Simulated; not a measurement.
## Geometry relaxation of TaAl3

System: TaAl3 (I4/mmm, 4 atoms in the cell).
Method: DFT, PBE, plane waves, PAW, Ueff = 4 eV on Ta d, no spin polarisation.

The structure derives from an entry of the Crystallography Open Database.

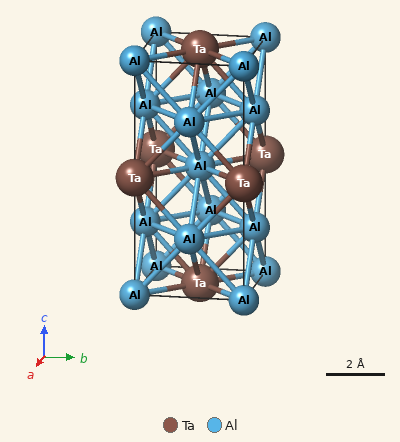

*The structure as given in the input (ball-and-stick view of the cell 2 times as large as that of the calculation, set on its symmetry axes, seen slightly off an axis). An atom can appear more than once, as a periodic image.*

Near neighbours in the periodic cell (some may lie outside the picture): Ta has 12 Al at 2.75 to 2.88 Å; Al has 8 Al at 2.75 to 2.88 Å and 4 Ta at 2.75 to 2.88 Å.

Input
```yaml
crystal:
  lattice:
    - [3.8926748902, 0.0, 0.0]
    - [0.0, 3.8926748902, 0.0]
    - [-1.9463374451, 1.9463374451, 4.2382747642]
  atoms:
    - { symbol: Ta, position: [0.5, 0.5, 0.0] }
    - { symbol: Al, position: [0.0, 0.0, 0.0] }
    - { symbol: Al, position: [0.75, 0.75, 0.5] }
    - { symbol: Al, position: [0.25, 0.25, 0.5] }
basis:
  ecutwfc: 420
kpoints:
  mp_grid: { grid: [9, 9, 8] }
hamiltonian:
  xc: pbe
  hubbard: { sites: [{ species: Ta, l: d, u_eff: 4.0 }], double_counting: amf }
scf:
  occupations: { method: gaussian, width: 0.1 }
output:
  forces: true
  eigenvalues: true
  stress: true
relax:
  adjacent_minimum: "off"
  f_tol: 0.01
  max_steps: 50
  cell: { fix: [a, b, gamma], stress_tol: 0.1 }
```

Run as:
```bash
dft run input.yaml --threads 2 --pin off --max-ram 5120MiB --backend cpu --events-out ev --progress --plain --runs-dir out
```

Log
```
Warning: crystal.symmetry: narrowed to the stabiliser of the k-point mesh — unitary ops 16 → 4; excluded 12 operations that carry a point of the 9×9×8 mesh (shift [0, 0, 0]) off the mesh (the run samples exactly the mesh kpoints.mp_grid names, as under crystal.symmetry.detect: false, and its converged state has the mesh's symmetry, not the crystal's; ε∞, the Born charges and the force constants of a linear response (`dielectric:` by the response, `phonons.method: dfpt`) are averaged over those of the crystal's operations that the state keeps within a tolerance, where `mesh_tensors`, `unaveraged_element` or `gamma_mean_max_change_ev_ang2` stands beside them; a row that `dielectric.field_direction` solves alone is averaged likewise, with nothing beside; a Γ-centred mesh of equal divisions is mapped onto itself by every operation and keeps the whole group, as does a half-shifted one under kpoints.further_shifts: images)
Ta: projections on atomic orbitals take those of the free atom [Kr 4d10 4f14] 5s2 5p6 5d3 6s2, of charge +0.00 (hamiltonian.pseudopotentials.projection_atoms); the dataset's partial waves leave at most 6.0e-5 of an orbital's norm unspanned inside its sphere
Al: projections on atomic orbitals take those of the free atom [Ne] 3s2 3p1, of charge +0.00 (hamiltonian.pseudopotentials.projection_atoms); the dataset's partial waves leave at most 3.3e-8 of an orbital's norm unspanned inside its sphere
Engine: dft, aarch64-unknown-linux-gnu
Pseudopotentials: kind: paw
Pseudopotential: Ta, paw, valence charge 13, recommended cutoff 420 eV (normal), Ta.paw
Pseudopotential: Al, paw, valence charge 3, recommended cutoff 420 eV (normal), Al.paw
Functional definition: PBE
  parameter kappa = 0.804
  parameter beta = 0.06672455060314922
  exchange = pbe_x(kappa = kappa, mu = beta*pi^2/3)
  correlation = pbe_c(beta = beta)
Crystal: 4 atoms, lattice volume = 64.222 Å³
Basis set: ecut = 420 eV, 1291 PW (Γ), exchange–correlation on 54×54×72 points (8 copies of the dense FFT grid, shifted against one another)
Bands: 15, of which v1, the nominal top of the filled ones, is band 11 counted from 1 (10 counted from 0)
Symmetry: 4 space group operations
k-points: 185 of 648
Non-local potential: Ta, projectors of the file, l = 0: 3, l = 1: 2, l = 2: 2, l = 3: 1
Non-local potential: Al, projectors of the file, l = 0: 2, l = 1: 2, l = 2: 1
PAW form: soft (Blöchl's): semilocal exchange-correlation on the pseudo side does not see the compensation charge
PAW one-centre angular grid: Ta, 590 points (default); XC on 64 Gauss nodes
PAW one-centre angular grid: Al, 110 points (default); XC on 64 Gauss nodes
Initial density: superposition of atomic densities (chi_scale 0.1, normalization cell, long waves kept (reshape's long-wave potential 0.00 eV rms))
Initial wavefunctions: pseudopotential atomic-orbital guess
Functional: x = pbe(κ = 0.804, μ = 0.2195149727645171), c = pbe(β = 0.06672455060314922)
iter 1 solved again at ethr=3.03e-3 eV; its pass at ethr=3.10e-3 eV (dr2=6.66e-1 eV) is discarded
SCF iter   1: F=—  HF=-11546.227885 eV  |F-HF|=—  |Δ(HF+E_count)|=         —  Δρ=3.25e-2  dr2=6.65e-1  ethr=3.03e-3  ⟨swp⟩=1.0  Hψ=20523  notcnv=0
preconditioner: auto → Kerker (q_TF=auto, 2.282 Å⁻¹)  [metal: Δε(μ)=0.060 eV  Ē_g=6.038 eV  σ=0.100 eV  W_gap=0.30  n_scr=10 (ndim 8)  ℏωp=17.3 eV  f_vac=0.000  D(μ)=0.47/eV (n_scr^D=0)]
SCF iter   2: F=—  HF=-11546.238300 eV  |F-HF|=—  |Δ(HF+E_count)|=   1.04e-2  Δρ=2.20e-2  dr2=3.26e-1  ethr=3.02e-3  ⟨swp⟩=1.2  Hψ=2811  notcnv=0
SCF iter   3: F=—  HF=-11546.210172 eV  |F-HF|=—  |Δ(HF+E_count)|=   2.81e-2  Δρ=4.39e-3  dr2=1.08e-2  ethr=1.48e-3  ⟨swp⟩=2.4  Hψ=4457  notcnv=0
SCF iter   4: F=—  HF=-11546.209055 eV  |F-HF|=—  |Δ(HF+E_count)|=   1.12e-3  Δρ=1.97e-3  dr2=2.38e-3  ethr=4.91e-5  ⟨swp⟩=2.1  Hψ=4428  notcnv=0
SCF iter   5: F=—  HF=-11546.208820 eV  |F-HF|=—  |Δ(HF+E_count)|=   2.36e-4  Δρ=2.90e-4  dr2=5.41e-5  ethr=1.08e-5  ⟨swp⟩=2.3  Hψ=3925  notcnv=0
SCF iter   6: F=—  HF=-11546.208810 eV  |F-HF|=—  |Δ(HF+E_count)|=   9.38e-6  Δρ=2.76e-5  dr2=4.09e-7  ethr=2.46e-7  ⟨swp⟩=2.3  Hψ=4731  notcnv=0
SCF iter   7: F=-11546.208810 eV  HF=-11546.208810 eV  |F-HF|=1.29e-8  |Δ(HF+E_count)|=   1.07e-7  Δρ=7.11e-6  dr2=2.14e-8  ethr=4.55e-10  ⟨swp⟩=5.3  Hψ=12917  notcnv=0
SCF 1 converged in 7 iterations: F = -11546.208810 eV  dr2 = 2.14e-8
  greatest PAW one-centre occupation: 0.999 electrons in one spin orbital (limit 2), on the Ta atom at site 0 (counted from 0), in its partial waves of l = 0
relax step   1: F+E_penalty+E_count = -11546.20881035 eV  Δ(F+E_penalty+E_count) = +0.000e0 eV  max|allowed force component| = 2.909e-5 eV/Å  Δτ_max = 0.0000 Å  P = -0.685 GPa  Ω = 64.222 Å³  fix = [a, b, gamma]  reactions: a -1.722, b -1.722 GPa; gamma +0.001 GPa/rad  (7 SCF iters, dr2 threshold 1.00e-7 eV, accepted)
Crystal: 4 atoms, lattice volume = 64.932 Å³
Basis set: ecut = 420 eV, 1307 PW (Γ), exchange–correlation on 54×54×72 points (8 copies of the dense FFT grid, shifted against one another)
Initial density: handed on by an earlier stage of this run
Initial wavefunctions: those handed on with the density
iter 1 solved again at ethr=2.41e-6 eV; its pass at ethr=3.10e-3 eV (dr2=5.30e-4 eV) is discarded
SCF iter   1: F=—  HF=-11546.208331 eV  |F-HF|=—  |Δ(HF+E_count)|=         —  Δρ=8.65e-4  dr2=6.41e-4  ethr=2.41e-6  ⟨swp⟩=2.5  Hψ=18578  notcnv=0
preconditioner: auto → Kerker (q_TF=auto, 2.278 Å⁻¹)  [metal: Δε(μ)=0.068 eV  Ē_g=6.083 eV  σ=0.100 eV  W_gap=0.36  n_scr=10 (ndim 8)  ℏωp=17.2 eV  f_vac=0.000  D(μ)=0.21/eV (n_scr^D=0)]
SCF iter   2: F=—  HF=-11546.208259 eV  |F-HF|=—  |Δ(HF+E_count)|=   7.19e-5  Δρ=5.69e-4  dr2=2.56e-4  ethr=2.41e-6  ⟨swp⟩=1.6  Hψ=3173  notcnv=0
SCF iter   3: F=—  HF=-11546.208248 eV  |F-HF|=—  |Δ(HF+E_count)|=   1.05e-5  Δρ=1.13e-4  dr2=4.39e-6  ethr=1.16e-6  ⟨swp⟩=2.1  Hψ=3946  notcnv=0
SCF iter   4: F=—  HF=-11546.208254 eV  |F-HF|=—  |Δ(HF+E_count)|=   5.66e-6  Δρ=2.97e-5  dr2=4.25e-7  ethr=1.82e-9  ⟨swp⟩=6.9  Hψ=14771  notcnv=0
SCF iter   5: F=-11546.208254 eV  HF=-11546.208254 eV  |F-HF|=3.54e-8  |Δ(HF+E_count)|=   3.25e-7  Δρ=9.26e-6  dr2=7.48e-8  ethr=1.82e-9  ⟨swp⟩=4.0  Hψ=8890  notcnv=0
SCF 2 converged in 5 iterations: F = -11546.208254 eV  dr2 = 7.48e-8
relax step   2: F+E_penalty+E_count = -11546.20825406 eV  Δ(F+E_penalty+E_count) = +5.563e-4 eV  max|allowed force component| = 2.236e-4 eV/Å  Δτ_max = 0.0000 Å  P = -2.073 GPa  Ω = 64.932 Å³  energy of the carried Pulay correction = -3.070e-4 eV  fix = [a, b, gamma]  (5 SCF iters, dr2 threshold 4.00e-7 eV, rejected (line search))
Crystal: 4 atoms, lattice volume = 64.567 Å³
iter 1 solved again at ethr=5.04e-7 eV; its pass at ethr=3.10e-3 eV (dr2=1.11e-4 eV) is discarded
SCF iter   1: F=—  HF=-11546.210146 eV  |F-HF|=—  |Δ(HF+E_count)|=         —  Δρ=4.45e-4  dr2=1.70e-4  ethr=5.04e-7  ⟨swp⟩=2.9  Hψ=19024  notcnv=0
preconditioner: auto → Kerker (q_TF=auto, 2.280 Å⁻¹)  [metal: Δε(μ)=0.071 eV  Ē_g=6.103 eV  σ=0.100 eV  W_gap=0.36  n_scr=10 (ndim 8)  ℏωp=17.3 eV  f_vac=0.000  D(μ)=0.23/eV (n_scr^D=0)]
SCF iter   2: F=—  HF=-11546.210127 eV  |F-HF|=—  |Δ(HF+E_count)|=   1.94e-5  Δρ=2.93e-4  dr2=6.87e-5  ethr=5.04e-7  ⟨swp⟩=2.2  Hψ=3607  notcnv=0
SCF iter   3: F=—  HF=-11546.210122 eV  |F-HF|=—  |Δ(HF+E_count)|=   4.79e-6  Δρ=5.66e-5  dr2=1.04e-6  ethr=3.12e-7  ⟨swp⟩=2.0  Hψ=3950  notcnv=0
SCF iter   4: F=—  HF=-11546.210124 eV  |F-HF|=—  |Δ(HF+E_count)|=   2.07e-6  Δρ=1.53e-5  dr2=9.81e-8  ethr=4.74e-9  ⟨swp⟩=2.2  Hψ=4302  notcnv=0
SCF iter   5: F=—  HF=-11546.210124 eV  |F-HF|=—  |Δ(HF+E_count)|=   9.67e-8  Δρ=4.28e-6  dr2=1.67e-8  ethr=4.46e-10  ⟨swp⟩=2.0  Hψ=3908  notcnv=0
SCF iter   6: F=—  HF=-11546.210124 eV  |F-HF|=—  |Δ(HF+E_count)|=   3.20e-9  Δρ=1.12e-6  dr2=6.73e-10  ethr=7.57e-11  ⟨swp⟩=2.2  Hψ=4054  notcnv=0
SCF iter   7: F=-11546.210124 eV  HF=-11546.210124 eV  |F-HF|=2.36e-11  |Δ(HF+E_count)|=  3.18e-10  Δρ=3.05e-7  dr2=6.88e-11  ethr=1.00e-12  ⟨swp⟩=4.5  Hψ=9756  notcnv=0
SCF 3 converged in 7 iterations: F = -11546.210124 eV  dr2 = 6.88e-11
relax step   3: F+E_penalty+E_count = -11546.21012439 eV  Δ(F+E_penalty+E_count) = -1.314e-3 eV  max|allowed force component| = 5.892e-5 eV/Å  Δτ_max = 0.0000 Å  P = -1.371 GPa  Ω = 64.567 Å³  energy of the carried Pulay correction = -1.493e-4 eV  fix = [a, b, gamma]  reactions: a -2.047, b -2.047 GPa; gamma +0.001 GPa/rad  (7 SCF iters, accepted)
Initial wavefunctions: pseudopotential atomic-orbital guess (no wavefunctions were taken with the density)
iter 1 solved again at ethr=2.69e-8 eV; its pass at ethr=3.10e-3 eV (dr2=5.91e-6 eV) is discarded
SCF iter   1: F=—  HF=-11546.210282 eV  |F-HF|=—  |Δ(HF+E_count)|=         —  Δρ=6.17e-5  dr2=5.49e-8  ethr=2.69e-8  ⟨swp⟩=3.0  Hψ=24566  notcnv=0
preconditioner: auto → Kerker (q_TF=auto, 2.280 Å⁻¹)  [metal: Δε(μ)=0.071 eV  Ē_g=6.103 eV  σ=0.100 eV  W_gap=0.37  n_scr=10 (ndim 8)  ℏωp=17.3 eV  f_vac=0.000  D(μ)=0.22/eV (n_scr^D=0)]
SCF iter   2: F=—  HF=-11546.210284 eV  |F-HF|=—  |Δ(HF+E_count)|=   2.72e-6  Δρ=3.12e-5  dr2=1.42e-8  ethr=2.50e-10  ⟨swp⟩=1.6  Hψ=2988  notcnv=0
SCF iter   3: F=-11546.210285 eV  HF=-11546.210285 eV  |F-HF|=1.09e-11  |Δ(HF+E_count)|=   1.22e-6  Δρ=1.87e-7  dr2=2.36e-11  ethr=1.00e-12  ⟨swp⟩=4.5  Hψ=12889  notcnv=0
SCF 4 converged in 3 iterations: F = -11546.210285 eV  dr2 = 2.36e-11
relax step   4: F+E_penalty+E_count = -11546.21028546 eV  Δ(F+E_penalty+E_count) = -1.611e-4 eV  max|allowed force component| = 6.001e-5 eV/Å  Δτ_max = 0.0000 Å  P = -1.368 GPa  Ω = 64.567 Å³  fix = [a, b, gamma]  reactions: a -2.045, b -2.045 GPa; gamma +0.001 GPa/rad  stress off target by 1.37e-2 GPa on what of the cell is left free  SCF on the basis re-selected at this cell (its energy is not comparable with the rows above)  (3 SCF iters)
```

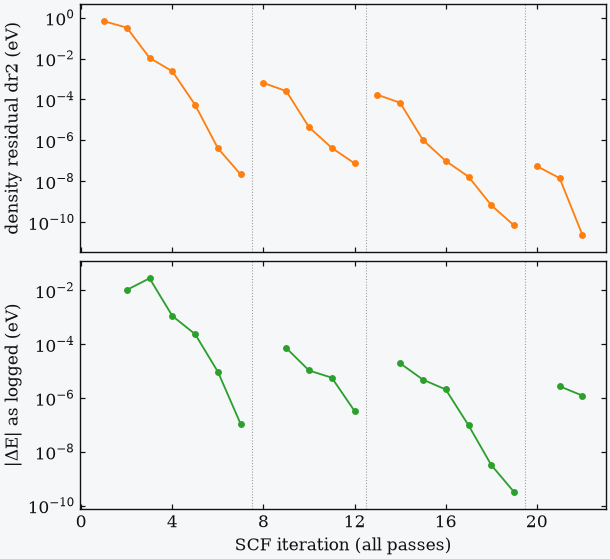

*Convergence of the self-consistent field: density residual dr2 and size of the energy change against the SCF iteration. The dotted lines part the SCF passes of the relaxation: geometry steps, rejected trials and re-solves on a re-selected basis.*

The passes take 7, 5, 7 and 3 iterations.

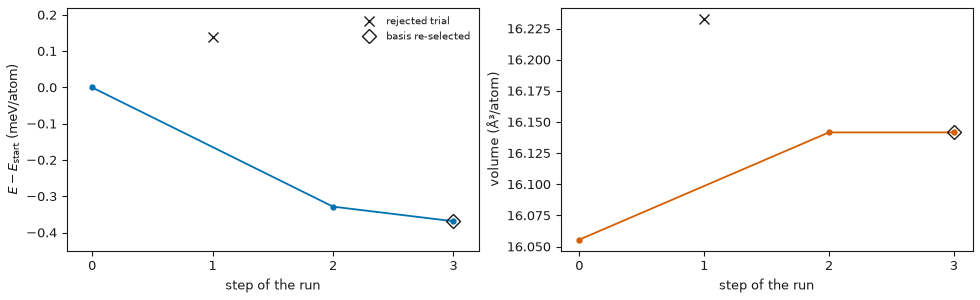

*Progress of the relaxation, step by step (the first geometry is step 0 here and step 1 in the log).*

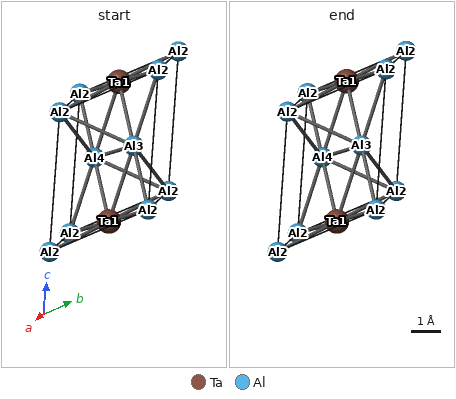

*Before (left) and after (right) the relaxation, at one scale (ball-and-stick view of the cell of the calculation, seen slightly off an axis).*

Over 2 geometry steps the energy falls by 0.3 meV per atom. The pressure goes from −0.68 to −1.37 GPa. The line search rejected the trial step at point 1 (counted from 0) and went back. The atoms keep their places relative to the cell (all moves are under 0.005 Å). Cell: a = b stay at 3.893 Å, c 5.054 → 5.073 Å (+0.4 %). Volume +0.5 %. Among the contacts that change: Al2–Al3 2.877 → 2.886 Å, Ta1–Al3 2.877 → 2.886 Å. The space group stays I4/mmm (No. 139). A last SCF at the same geometry on a re-selected plane-wave basis shifts the energy by next to nothing (0.0 meV per atom). (Atoms are counted from 1 in the order of the input.)

```
basis re-selected at this cell: Δ(F+E_penalty+E_count) = -1.611e-4 eV, ΔP = +0.004 GPa vs the last step (what re-selecting the basis moved, of the pressure what is left beyond the Pulay correction that the steps carried, after the strain that the cell walked since its last selection, with what the two solves' SCF thresholds leave and, on support functions, any second-order correction that the steps lacked; it is no measure of the basis error at this ecutwfc). This SCF's stress stands 1.37e-2 GPa from its target on what of the cell is left free (relax.cell.stress_tol is 1.00e-1 GPa) and its largest allowed force component is 6.00e-5 eV/Å (relax.f_tol is 1.00e-2 eV/Å): within both
SCF converged after 3 iterations
Free energy (F): -11546.210285 eV
Harris-Foulkes:  -11546.210285 eV  (|F-HF|=1.09e-11)
Internal energy: -11546.209208 eV  (E = F + TS)
E sigma→0 (E₀):  -11546.209747 eV
Entropy (-TS):   -0.001077 eV (-0.269 meV/atom)
Fermi energy:    11.318150 eV
--- Per-component energies (eV) ---
  E_band       = -143.029131
  E_kinetic    = 437.700697
  E_local      = -972.582999  (includes V_loc(G=0)·N_el)
  E_nonlocal   = 45.928231
  E_hartree    = 382.071432
  E_xc         = -338.951225
  E_vxc        = -292.632664  (∫ρ·V_xc dr)
  E_hubbard    = -0.283484  (on-site DFT+U / exact-exchange correction)
  E_vhub       = -0.566968  (the Hubbard potential's part of the band-sum identity)
  E_paw        = -9799.499617  (= ΣΔE_a)
  E_vpaw       = -125.018329  (= ΣTr[D̂ρ^β])
  E_aug_tail   = 0.000152  (compensation charges beyond the density's cutoff)
  E_ewald      = -1300.592395
  E_smearing   = -0.001077  (= −TS)
  E_closure    = 0.000000  (closes the sum)
  Σ components = -11546.210285   (vs F -11546.210285, Δ=0.00e0)
DFT+U double counting: amf (around mean field; hamiltonian.hubbard.double_counting)
--- Forces (eV/Å), atoms counted from 1 ---
  atom   1  Ta     0.00000000     0.00000000     0.00000000
  atom   2  Al     0.00000000     0.00000000     0.00000000
  atom   3  Al     0.00006001     0.00006001     0.00000000
  atom   4  Al    -0.00006001    -0.00006001    -0.00000000
  max |Σ_I F_I| component: 0.00e0 eV/Å
--- Stress (GPa, compression-positive) ---
       -2.044552      -0.001381       0.000023
       -0.001381      -2.044552      -0.000023
        0.000023      -0.000023      -0.013695
  P = ⅓ Tr σ = -1.3676 GPa (-13.676 kbar)
--- Band table (eV; the first three rows and the last of 185) ---
  k-point 0: bands = ["-56.0995", "-22.7198", "-22.7197", "-22.5369", "0.6925", "7.8185", "8.6149", "9.0973", "9.0974", "9.3086", "11.2368", "12.6493", "12.6494", "12.9751", "13.4208"]
  k-point 1: bands = ["-56.0995", "-22.7198", "-22.7197", "-22.5376", "0.8359", "6.6687", "9.1837", "9.1839", "9.1872", "9.7758", "11.2653", "12.4968", "12.4968", "12.8169", "13.3144"]
  k-point 2: bands = ["-56.0995", "-22.7200", "-22.7199", "-22.5393", "1.2606", "5.2850", "8.9430", "9.4317", "9.4318", "10.7453", "11.3362", "12.0674", "12.0674", "12.5597", "14.2003"]
  k-point 184: bands = ["-56.0983", "-22.7548", "-22.7545", "-22.5317", "4.6644", "5.5702", "6.0213", "7.1760", "8.2950", "9.0042", "9.6196", "11.9349", "13.1499", "14.0714", "14.9206"]
Occupation matrices written to [file]
--- Relaxed structure (3 steps of the walk, 2 accepted, 1 SCFs on fresh bases) ---
  F+E_penalty+E_count = -11546.21028546 eV   max|allowed force component| = 6.001e-5 eV/Å   (the final SCF, on the basis selected at the relaxed cell)
  cell:  # Å, volume = 64.5665 Å³
    - [3.8926748887292133, 1.4707874664784228e-9, -0.0001070074459188176]
    - [1.4707874664784228e-9, 3.8926748887292133, 0.0001070074459188176]
    - [-1.9464539514215182, 1.9464539514215182, 4.2611039916957285]
  atoms:
    - { symbol: Ta, position: [0.5, 0.5, 0.0] }
    - { symbol: Al, position: [0.0, -1.207903957026211e-38, 3.982729777831131e-59] }
    - { symbol: Al, position: [0.7500006728940865, 0.7500006728940862, 0.5000000000000001] }
    - { symbol: Al, position: [0.2499993271059136, 0.2499993271059135, 0.5000000000000001] }
```

Trajectory as extended XYZ (Å, eV, eV/Å), 4 frames, from step=1 to step=4
```
4
Lattice="3.8927 0.0000 0.0000 0.0000 3.8927 0.0000 -1.9463 1.9463 4.2383" Properties=species:S:1:pos:R:3:forces:R:3 step=1 energy=-11546.20881 pressure_GPa=-0.68
Ta    1.9463    1.9463    0.0000    0.0000   0.0000   0.0000
Al    0.0000    0.0000    0.0000    0.0000   0.0000   0.0000
Al    1.9463    3.8927    2.1191    0.0000   0.0000   0.0000
Al    0.0000    1.9463    2.1191    0.0000   0.0000   0.0000
4
Lattice="3.8927 0.0000 -0.0002 0.0000 3.8927 0.0002 -1.9465 1.9465 4.2853" Properties=species:S:1:pos:R:3:forces:R:3 step=2 energy=-11546.20825 pressure_GPa=-2.07 accepted=F
Ta    1.9463    1.9463    0.0000    0.0000   0.0000   0.0000
Al    0.0000    0.0000    0.0000    0.0000   0.0000   0.0000
Al    1.9462    3.8928    2.1427    0.0002   0.0002   0.0000
Al   -0.0001    1.9464    2.1427   -0.0002  -0.0002   0.0000
4
Lattice="3.8927 0.0000 -0.0001 0.0000 3.8927 0.0001 -1.9465 1.9465 4.2611" Properties=species:S:1:pos:R:3:forces:R:3 step=3 energy=-11546.21012 pressure_GPa=-1.37
Ta    1.9463    1.9463    0.0000    0.0000   0.0000   0.0000
Al    0.0000    0.0000    0.0000    0.0000   0.0000   0.0000
Al    1.9463    3.8927    2.1306    0.0001   0.0001   0.0000
Al   -0.0001    1.9464    2.1306   -0.0001  -0.0001   0.0000
4
Lattice="3.8927 0.0000 -0.0001 0.0000 3.8927 0.0001 -1.9465 1.9465 4.2611" Properties=species:S:1:pos:R:3:forces:R:3 step=4 energy=-11546.21028 pressure_GPa=-1.37
Ta    1.9463    1.9463    0.0000    0.0000   0.0000   0.0000
Al    0.0000    0.0000    0.0000    0.0000   0.0000   0.0000
Al    1.9463    3.8927    2.1306    0.0001   0.0001   0.0000
Al   -0.0001    1.9464    2.1306   -0.0001  -0.0001   0.0000
```

Results in brief

| quantity | value |
| --- | --- |
| outcome | converged |
| space group (tolerance 0.01 Å) | I4/mmm (139) |
| electrons treated | 22 |
| free energy | −11546.2103 eV |
| Fermi energy | 11.318 eV |
| gap on the k-point mesh | none (metallic) |
| pressure | −1.37 GPa |
| final volume | 64.57 Å³ |
| largest force (length of the vector) at the end | under 0.001 eV/Å |
| final cell | a = 3.893 Å, b = 3.893 Å, c = 5.073 Å, α = 67.44°, β = 112.56°, γ = 90.00° |
| hardware | 2 threads of Arm Neoverse V1, 24 GiB of memory available, shared host |
| wall time | 28 s (CPU time 56 s) |
| peak memory | 0.62 GiB |

Remarks

Settings chosen away from the usual ones: hamiltonian.hubbard set to {"sites": [{"species": "Ta", "l": "d", "u_eff": 4.0}], "double_counting": "amf"}. Warnings of the run: the k-point mesh lowers the symmetry that the run can use. Spin–orbit coupling is left out, which matters for Ta.
